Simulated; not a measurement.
## Geometry relaxation of SnO₂ (part 1 of 2)

The run: geometry relaxation of SnO₂ (12 atoms in the cell). Method and program: DFT PBE, scalar-relativistic, plane waves, PAW, no spin polarisation.

The structure comes from a database or a generator, so it may or may not be a known phase.

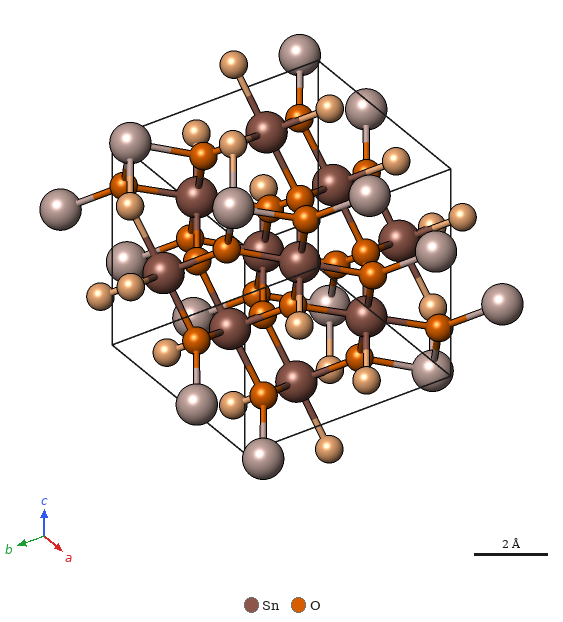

Figure 1. The structure as given in the input (ball-and-stick view of the cell 2 times as large as that of the calculation, set on its symmetry axes, seen at an oblique angle; neighbours outside the cell are drawn fainter). An atom can appear more than once, as a periodic image. Near neighbours in the periodic cell (some may lie outside the picture): Sn has 6 O at 2.09 to 2.10 Å; O has 3 Sn at 2.09 to 2.10 Å.

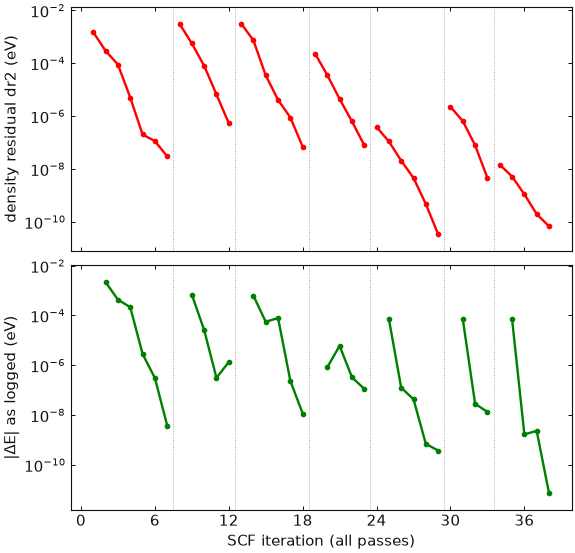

Figure 2. Convergence of the self-consistent field: density residual dr2 and size of the energy change against the SCF iteration. The dotted lines part the SCF passes of the relaxation: geometry steps, rejected trials and re-solves on a re-selected basis. The 7 passes take 4 to 7 iterations each, 38 in all.

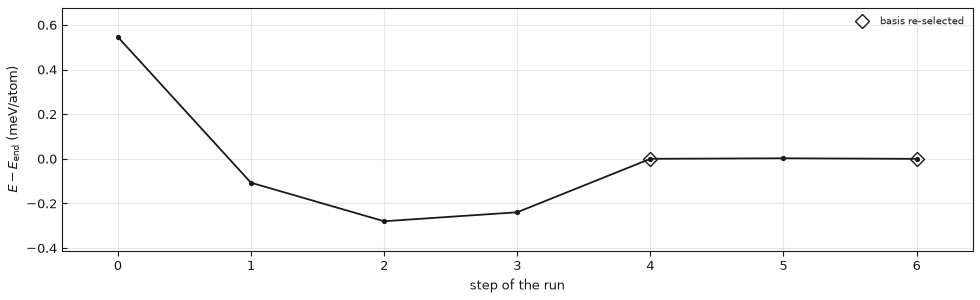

Figure 3. Progress of the relaxation, step by step (the first geometry is step 0 here and step 1 in the log).

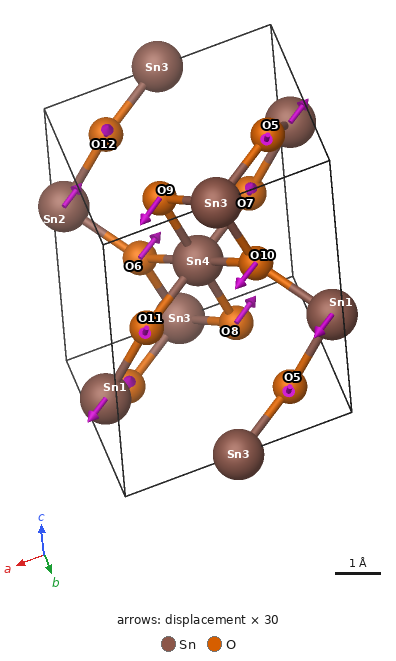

Figure 4. The starting structure with the displacements (without the part carried along by the change of the cell) as pink arrows, magnified 30 times (ball-and-stick view of the cell of the calculation, seen at an oblique angle). After 4 geometry steps the energy has fallen by 0.5 meV per atom. The largest force component goes from 0.059 to 0.00024 eV/Å. The pressure goes from −0.82 to 0.00 GPa. The largest moves relative to the cell, 0.028 Å, are those of O6, O8, O9 and O10. By element the largest moves are O 0.028 Å, Sn 0.025 Å. The volume changes by −0.4 %, with a = b = c 5.820 → 5.813 Å (−0.1 %), α 112.1° → 112.3°. Among the contacts that change: Sn1–O5 2.096 → 2.089 Å. The space group (tolerance 0.01 Å) goes from Imma (No. 74) to P4_2/mnm (No. 136). The energy change given includes the shifts at the re-selections in mid-walk, which come without any move. A last SCF at the same geometry on a re-selected plane-wave basis shifts the energy by next to nothing (0.0 meV per atom). (Atoms are counted from 1 in the order of the input.)

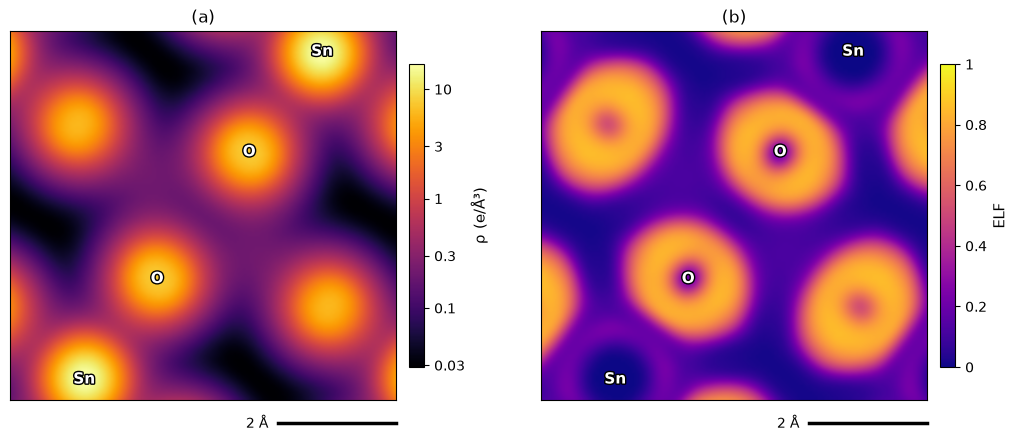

Figure 5. (a) valence charge density (pseudo); (b) ELF on the (010) plane of the calculation cell. The section cuts through Sn and O sites. Sn–O (2.09 Å): the density is about 0.61 e/Å³ at the midpoint; the ELF is about 0.25 at the midpoint. Away from the nuclei the density in this plane falls to 0.03 e/Å³ at its lowest. The fields are those of the smooth PAW valence density.

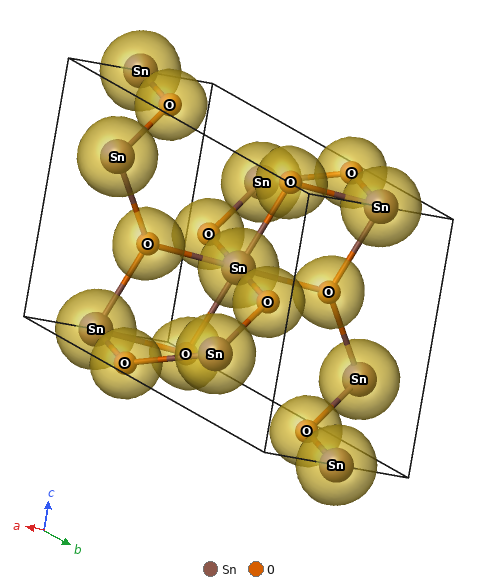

Figure 6. Isosurface of the valence electron density at 1 e/Å³ (yellow), seen at an oblique angle. Sticks mark near contacts. The outline is the calculation cell. At this value the density breaks into separate islands; it holds about 70 % of the electrons treated as valence (semicore included). It is pinched off along the Sn–O (2.09 Å) contacts. On the grid the lowest density along these lines, outside the cores, is 0.63 e/Å³ (Sn–O, 2.09 Å).

These pictures come from the run below.

### Input file
```yaml
crystal:
  lattice:
    - [-3.24889708, 3.41446996, 3.41402102]
    - [3.24889708, -3.41446996, 3.41402102]
    - [3.24889708, 3.41446996, -3.41402102]
  atoms:
    - { symbol: Sn, position: [0.99640101, 0.74640101, 0.25] }
    - { symbol: Sn, position: [0.00359899, 0.25359899, 0.75] }
    - { symbol: Sn, position: [0.5, 0.0, 0.0] }
    - { symbol: Sn, position: [0.5, 0.5, 0.5] }
    - { symbol: O, position: [0.19350399, 0.69622601, 0.00272202] }
    - { symbol: O, position: [0.69756501, 0.25406, 0.44350501] }
    - { symbol: O, position: [0.19350399, 0.19078197, 0.49727798] }
    - { symbol: O, position: [0.31055499, 0.25406, 0.05649499] }
    - { symbol: O, position: [0.68944501, 0.74594, 0.94350501] }
    - { symbol: O, position: [0.30243499, 0.74594, 0.55649499] }
    - { symbol: O, position: [0.80649601, 0.80921803, 0.50272202] }
    - { symbol: O, position: [0.80649601, 0.30377399, 0.99727798] }
basis:
  ecutwfc: 420
kpoints:
  mp_grid: { grid: [6, 6, 6] }
hamiltonian:
  xc: pbe
scf:
  occupations: { method: gaussian, width: 0.02 }
output:
  forces: true
  stress: true
  eigenvalues: true
  write_density: true
  write_potential: true
  elf: true
  volumetric_format: npy
relax:
  adjacent_minimum: "off"
  f_tol: 0.01
  max_steps: 80
  cell: { stress_tol: 0.05 }
```

Launch command:
```bash
dft run input.yaml --threads 1 --pin off --max-ram 2560MiB --backend cpu --events-out ev --progress --plain --runs-dir out
```

### What the program printed
```
Engine: dft, aarch64-unknown-linux-gnu
Pseudopotentials: kind: paw
Pseudopotential: Sn, paw, valence charge 14, recommended cutoff 420 eV (normal), Sn.paw
Pseudopotential: O, paw, valence charge 6, recommended cutoff 420 eV (normal), O.paw
Functional definition: PBE
  parameter kappa = 0.804
  parameter beta = 0.06672455060314922
  exchange = pbe_x(kappa = kappa, mu = beta*pi^2/3)
  correlation = pbe_c(beta = beta)
Crystal: 12 atoms, lattice volume = 151.491 Å³
Basis set: ecut = 420 eV, 2975 PW (Γ), exchange–correlation on 80×80×80 points (8 copies of the dense FFT grid, shifted against one another)
Bands: 64, of which v1, the nominal top of the filled ones, is band 52 counted from 1 (51 counted from 0)
Symmetry: 8 space group operations
Space group: Imma (ITA 74), of the structure as read, at distance tolerance 5.3e-5 Å
k-points: 46 of 216
Non-local potential: Sn, projectors of the file, l = 0: 2, l = 1: 2, l = 2: 2, l = 3: 2
Non-local potential: O, projectors of the file, l = 0: 2, l = 1: 2, l = 2: 1
PAW form: soft (Blöchl's): semilocal exchange-correlation on the pseudo side does not see the compensation charge
PAW one-centre angular grid: Sn, 590 points (default); XC on 64 Gauss nodes
PAW one-centre angular grid: O, 110 points (default); XC on 64 Gauss nodes
Initial density: superposition of atomic densities (neutral atoms: chi_scale 0, normalization atom), corrected by the library's trained network
Initial wavefunctions: pseudopotential atomic-orbital guess
Functional: x = pbe(κ = 0.804, μ = 0.2195149727645171), c = pbe(β = 0.06672455060314922)
SCF iter   1: F=—  HF=-28635.929532 eV  |F-HF|=—  |Δ(HF+E_count)|=         —  Δρ=1.39e-3  dr2=1.46e-3  ethr=1.77e-3  ⟨swp⟩=6.2  Hψ=11703  notcnv=0  defer=21
preconditioner: auto → Resta (q_TF=auto, 2.563 Å⁻¹)  ε∞=3.6  [insulator: Δε(μ)=0.628 eV  Ē_g=19.207 eV  σ=0.020 eV  W_gap=1.00  n_scr=42 (ndim 8)  ℏωp=30.8 eV  f_vac=0.037  D(μ)=0.00/eV (n_scr^D=0)  ε∞_Penn≈3.6]
SCF iter   2: F=—  HF=-28635.931679 eV  |F-HF|=—  |Δ(HF+E_count)|=   2.15e-3  Δρ=6.72e-4  dr2=2.91e-4  ethr=1.41e-6  ⟨swp⟩=2.6  Hψ=6114  notcnv=0  defer=227
SCF iter   3: F=—  HF=-28635.932110 eV  |F-HF|=—  |Δ(HF+E_count)|=   4.31e-4  Δρ=3.28e-4  dr2=8.77e-5  ethr=2.80e-7  ⟨swp⟩=2.4  Hψ=4353  notcnv=0  defer=227
SCF iter   4: F=—  HF=-28635.932324 eV  |F-HF|=—  |Δ(HF+E_count)|=   2.14e-4  Δρ=5.51e-5  dr2=4.96e-6  ethr=8.43e-8  ⟨swp⟩=2.0  Hψ=3892  notcnv=0  defer=227
SCF iter   5: F=—  HF=-28635.932327 eV  |F-HF|=—  |Δ(HF+E_count)|=   2.84e-6  Δρ=1.38e-5  dr2=1.99e-7  ethr=4.77e-9  ⟨swp⟩=2.0  Hψ=4839  notcnv=0  defer=227
SCF iter   6: F=—  HF=-28635.932327 eV  |F-HF|=—  |Δ(HF+E_count)|=   3.04e-7  Δρ=9.58e-6  dr2=1.12e-7  ethr=9.62e-11  ⟨swp⟩=16.5  Hψ=22883  notcnv=0
SCF iter   7: F=-28635.932327 eV  HF=-28635.932327 eV  |F-HF|=1.99e-8  |Δ(HF+E_count)|=   3.76e-9  Δρ=4.80e-6  dr2=2.94e-8  ethr=9.62e-11  ⟨swp⟩=9.1  Hψ=18060  notcnv=0
SCF 1 converged in 7 iterations: F = -28635.932327 eV  dr2 = 2.94e-8
  greatest PAW one-centre occupation: 0.996 electrons in one spin orbital (limit 2), on the Sn atom at site 2 (counted from 0), in its partial waves of l = 2
relax step   1: F+E_penalty+E_count = -28635.93232698 eV  Δ(F+E_penalty+E_count) = +0.000e0 eV  max|allowed force component| = 5.899e-2 eV/Å  Δτ_max = 0.0000 Å  P = -0.817 GPa  Ω = 151.491 Å³  (7 SCF iters, dr2 threshold 1.00e-7 eV, accepted)
Crystal: 12 atoms, lattice volume = 150.909 Å³
Initial density: handed on by an earlier stage of this run
Initial wavefunctions: those handed on with the density
iter 1 solved again at ethr=2.97e-6 eV; its pass at ethr=3.10e-3 eV (dr2=3.09e-3 eV) is discarded
SCF iter   1: F=—  HF=-28635.940819 eV  |F-HF|=—  |Δ(HF+E_count)|=         —  Δρ=2.34e-3  dr2=3.08e-3  ethr=2.97e-6  ⟨swp⟩=3.9  Hψ=12505  notcnv=0  defer=1
preconditioner: auto → Resta (q_TF=auto, 2.564 Å⁻¹)  ε∞=3.6  [insulator: Δε(μ)=0.680 eV  Ē_g=19.255 eV  σ=0.020 eV  W_gap=1.00  n_scr=42 (ndim 8)  ℏωp=30.8 eV  f_vac=0.035  D(μ)=0.00/eV (n_scr^D=0)  ε∞_Penn≈3.6]
SCF iter   2: F=—  HF=-28635.940137 eV  |F-HF|=—  |Δ(HF+E_count)|=   6.82e-4  Δρ=1.08e-3  dr2=5.56e-4  ethr=2.96e-6  ⟨swp⟩=2.5  Hψ=5547  notcnv=0
SCF iter   3: F=—  HF=-28635.940163 eV  |F-HF|=—  |Δ(HF+E_count)|=   2.60e-5  Δρ=2.99e-4  dr2=7.89e-5  ethr=5.34e-7  ⟨swp⟩=2.1  Hψ=3903  notcnv=0
SCF iter   4: F=—  HF=-28635.940163 eV  |F-HF|=—  |Δ(HF+E_count)|=   3.10e-7  Δρ=6.91e-5  dr2=6.50e-6  ethr=7.59e-8  ⟨swp⟩=2.0  Hψ=3962  notcnv=0
SCF iter   5: F=-28635.940164 eV  HF=-28635.940164 eV  |F-HF|=1.11e-7  |Δ(HF+E_count)|=   1.34e-6  Δρ=2.22e-5  dr2=5.30e-7  ethr=1.15e-9  ⟨swp⟩=14.1  Hψ=25024  notcnv=0
SCF 2 converged in 5 iterations: F = -28635.940164 eV  dr2 = 5.30e-7
  greatest PAW one-centre occupation: 0.996 electrons in one spin orbital (limit 2), on the Sn atom at site 3 (counted from 0), in its partial waves of l = 2
relax step   2: F+E_penalty+E_count = -28635.94016410 eV  Δ(F+E_penalty+E_count) = -7.837e-3 eV  max|allowed force component| = 4.256e-2 eV/Å  Δτ_max = 0.0122 Å  P = -0.007 GPa  Ω = 150.909 Å³  energy of the carried Pulay correction = +2.932e-3 eV  (5 SCF iters, dr2 threshold 1.20e-6 eV, accepted)
Crystal: 12 atoms, lattice volume = 150.745 Å³
Basis set: ecut = 420 eV, 2959 PW (Γ), exchange–correlation on 80×80×80 points (8 copies of the dense FFT grid, shifted against one another)
iter 1 solved again at ethr=3.00e-6 eV; its pass at ethr=3.10e-3 eV (dr2=3.12e-3 eV) is discarded
SCF iter   1: F=—  HF=-28635.942833 eV  |F-HF|=—  |Δ(HF+E_count)|=         —  Δρ=2.55e-3  dr2=3.14e-3  ethr=3.00e-6  ⟨swp⟩=4.3  Hψ=11408  notcnv=0  defer=1
preconditioner: auto → Resta (q_TF=auto, 2.565 Å⁻¹)  ε∞=3.6  [insulator: Δε(μ)=0.690 eV  Ē_g=19.260 eV  σ=0.020 eV  W_gap=1.00  n_scr=42 (ndim 8)  ℏωp=30.8 eV  f_vac=0.035  D(μ)=0.00/eV (n_scr^D=0)  ε∞_Penn≈3.6]
SCF iter   2: F=—  HF=-28635.942212 eV  |F-HF|=—  |Δ(HF+E_count)|=   6.22e-4  Δρ=1.24e-3  dr2=7.24e-4  ethr=3.00e-6  ⟨swp⟩=2.1  Hψ=4342  notcnv=0
SCF iter   3: F=—  HF=-28635.942156 eV  |F-HF|=—  |Δ(HF+E_count)|=   5.52e-5  Δρ=1.73e-4  dr2=3.42e-5  ethr=6.96e-7  ⟨swp⟩=2.6  Hψ=4833  notcnv=0
SCF iter   4: F=—  HF=-28635.942235 eV  |F-HF|=—  |Δ(HF+E_count)|=   7.91e-5  Δρ=5.99e-5  dr2=4.07e-6  ethr=3.29e-8  ⟨swp⟩=2.0  Hψ=4014  notcnv=0
SCF iter   5: F=—  HF=-28635.942236 eV  |F-HF|=—  |Δ(HF+E_count)|=   2.33e-7  Δρ=2.79e-5  dr2=8.70e-7  ethr=3.91e-9  ⟨swp⟩=2.1  Hψ=4301  notcnv=0
SCF iter   6: F=-28635.942236 eV  HF=-28635.942236 eV  |F-HF|=1.51e-8  |Δ(HF+E_count)|=   1.14e-8  Δρ=7.72e-6  dr2=6.85e-8  ethr=1.09e-10  ⟨swp⟩=11.0  Hψ=22475  notcnv=0
SCF 3 converged in 6 iterations: F = -28635.942236 eV  dr2 = 6.85e-8
relax step   3: F+E_penalty+E_count = -28635.94223573 eV  Δ(F+E_penalty+E_count) = -2.072e-3 eV  max|allowed force component| = 2.346e-2 eV/Å  Δτ_max = 0.0145 Å  P = +0.223 GPa  Ω = 150.745 Å³  energy of the carried Pulay correction = +3.759e-3 eV  (6 SCF iters, dr2 threshold 1.13e-7 eV, accepted)
Crystal: 12 atoms, lattice volume = 150.921 Å³
iter 1 solved again at ethr=2.14e-7 eV; its pass at ethr=3.10e-3 eV (dr2=2.23e-4 eV) is discarded
SCF iter   1: F=—  HF=-28635.941761 eV  |F-HF|=—  |Δ(HF+E_count)|=         —  Δρ=5.40e-4  dr2=2.30e-4  ethr=2.14e-7  ⟨swp⟩=3.6  Hψ=11646  notcnv=0
preconditioner: auto → Resta (q_TF=auto, 2.564 Å⁻¹)  ε∞=3.6  [insulator: Δε(μ)=0.678 eV  Ē_g=19.250 eV  σ=0.020 eV  W_gap=1.00  n_scr=42 (ndim 8)  ℏωp=30.8 eV  f_vac=0.037  D(μ)=0.00/eV (n_scr^D=0)  ε∞_Penn≈3.6]
SCF iter   2: F=—  HF=-28635.941760 eV  |F-HF|=—  |Δ(HF+E_count)|=   8.28e-7  Δρ=2.28e-4  dr2=3.50e-5  ethr=2.14e-7  ⟨swp⟩=3.0  Hψ=5693  notcnv=0
SCF iter   3: F=—  HF=-28635.941754 eV  |F-HF|=—  |Δ(HF+E_count)|=   6.00e-6  Δρ=6.19e-5  dr2=4.36e-6  ethr=3.37e-8  ⟨swp⟩=2.0  Hψ=3880  notcnv=0
SCF iter   4: F=—  HF=-28635.941754 eV  |F-HF|=—  |Δ(HF+E_count)|=   3.26e-7  Δρ=2.15e-5  dr2=6.24e-7  ethr=4.20e-9  ⟨swp⟩=2.2  Hψ=4796  notcnv=0
SCF iter   5: F=-28635.941754 eV  HF=-28635.941754 eV  |F-HF|=2.04e-8  |Δ(HF+E_count)|=   1.12e-7  Δρ=7.59e-6  dr2=7.83e-8  ethr=2.34e-10  ⟨swp⟩=13.7  Hψ=22528  notcnv=0
SCF 4 converged in 5 iterations: F = -28635.941754 eV  dr2 = 7.83e-8
relax step   4: F+E_penalty+E_count = -28635.94175410 eV  Δ(F+E_penalty+E_count) = +4.816e-4 eV  max|allowed force component| = 2.857e-3 eV/Å  Δτ_max = 0.0032 Å  P = +0.017 GPa  Ω = 150.921 Å³  energy of the carried Pulay correction = +2.867e-3 eV  (5 SCF iters, dr2 threshold 2.43e-7 eV, accepted)
Initial wavefunctions: pseudopotential atomic-orbital guess (no wavefunctions were taken with the density)
iter 1 solved again at ethr=7.40e-8 eV; its pass at ethr=3.10e-3 eV (dr2=7.69e-5 eV) is discarded
SCF iter   1: F=—  HF=-28635.938808 eV  |F-HF|=—  |Δ(HF+E_count)|=         —  Δρ=3.67e-5  dr2=3.82e-7  ethr=7.40e-8  ⟨swp⟩=3.7  Hψ=20749  notcnv=0
preconditioner: auto → Resta (q_TF=auto, 2.564 Å⁻¹)  ε∞=3.6  [insulator: Δε(μ)=0.678 eV  Ē_g=19.251 eV  σ=0.020 eV  W_gap=1.00  n_scr=42 (ndim 8)  ℏωp=30.8 eV  f_vac=0.037  D(μ)=0.00/eV (n_scr^D=0)  ε∞_Penn≈3.6]
SCF iter   2: F=—  HF=-28635.938879 eV  |F-HF|=—  |Δ(HF+E_count)|=   7.10e-5  Δρ=1.76e-5  dr2=1.08e-7  ethr=3.68e-10  ⟨swp⟩=2.7  Hψ=5497  notcnv=0
SCF iter   3: F=—  HF=-28635.938879 eV  |F-HF|=—  |Δ(HF+E_count)|=   1.24e-7  Δρ=8.36e-6  dr2=2.03e-8  ethr=1.04e-10  ⟨swp⟩=2.0  Hψ=3756  notcnv=0
SCF iter   4: F=—  HF=-28635.938879 eV  |F-HF|=—  |Δ(HF+E_count)|=   4.26e-8  Δρ=1.83e-6  dr2=4.48e-9  ethr=1.95e-11  ⟨swp⟩=2.0  Hψ=4416  notcnv=0
SCF iter   5: F=—  HF=-28635.938879 eV  |F-HF|=—  |Δ(HF+E_count)|=  6.84e-10  Δρ=5.33e-7  dr2=4.64e-10  ethr=4.31e-12  ⟨swp⟩=2.0  Hψ=3958  notcnv=0
SCF iter   6: F=-28635.938879 eV  HF=-28635.938879 eV  |F-HF|=1.09e-11  |Δ(HF+E_count)|=  3.71e-10  Δρ=1.66e-7  dr2=3.33e-11  ethr=1.00e-12  ⟨swp⟩=7.8  Hψ=14893  notcnv=0
SCF 5 converged in 6 iterations: F = -28635.938879 eV  dr2 = 3.33e-11
  greatest PAW one-centre occupation: 0.996 electrons in one spin orbital (limit 2), on the Sn atom at site 1 (counted from 0), in its partial waves of l = 2
relax step   5: F+E_penalty+E_count = -28635.93887918 eV  Δ(F+E_penalty+E_count) = +2.875e-3 eV  max|allowed force component| = 2.892e-3 eV/Å  Δτ_max = 0.0000 Å  P = -0.012 GPa  Ω = 150.921 Å³  stress off target by 8.53e-2 GPa  SCF on the basis re-selected at this cell (its energy is not comparable with the rows above)  (6 SCF iters)
basis re-selected at this cell: Δ(F+E_penalty+E_count) = +2.875e-3 eV, ΔP = -0.029 GPa vs the last step (what re-selecting the basis moved, of the pressure what is left beyond the Pulay correction that the steps carried, after the strain that the cell walked since its last selection, with what the two solves' SCF thresholds leave and, on support functions, any second-order correction that the steps lacked; it is no measure of the basis error at this ecutwfc). This SCF's stress stands 8.53e-2 GPa from its target on what of the cell is left free (relax.cell.stress_tol is 5.00e-2 GPa) and its largest allowed force component is 2.89e-3 eV/Å (relax.f_tol is 1.00e-2 eV/Å): not within both, so this SCF does not close the relaxation
```

Cost: a run of the PBE cell relaxation behind this (12 atoms in its input) took 3.2 min on one thread of Arm Neoverse V2, with a peak memory of 0.61 GiB. The host was shared with other jobs. The program was a development build.
